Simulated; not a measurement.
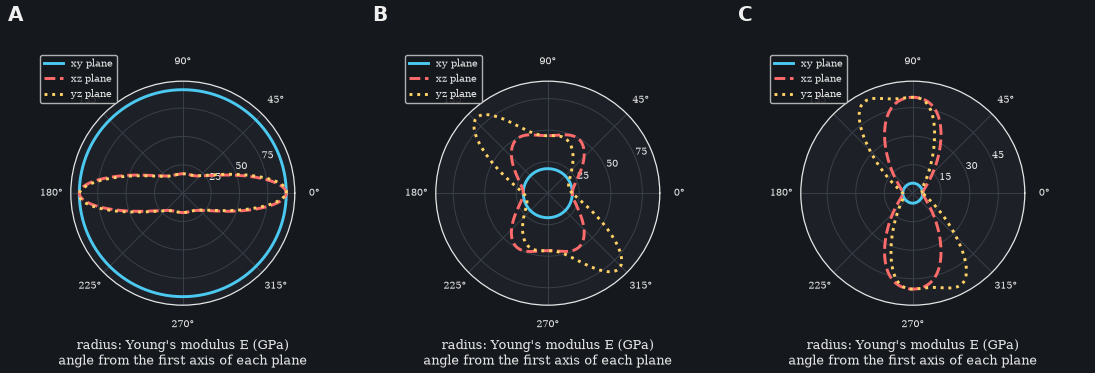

Each panel shows the Young's modulus as a function of direction in the xy, xz and yz planes for one of these solids: Se, P3_121 (No. 152), 27.3 Å³/atom; SnSe₂, P-3m1 (No. 164), 25.7 Å³/atom; Te, P3_121 (No. 152), 33.9 Å³/atom.

Computed with an electronic-structure code: plane-wave DFT, no spin polarisation; elastic constants in Voigt order on the axes of the given cell. Level: PBEsol.

**Match the panels to the solids.**

A is SnSe₂ (E along x, y, z: 91.2, 91.2, 17.1 GPa); B is Te (E along x, y, z: 19.5, 19.5, 45.6 GPa); C is Se (E along x, y, z: 5.27, 5.27, 50.5 GPa).

Timing: 3 timed runs behind this (PBEsol elastic-constant) took 98 s to 3.4 min of wall time each, on 2 threads of AMD EPYC 7R43 (Zen 3) or Arm Neoverse V1. Shared hosts; development build.
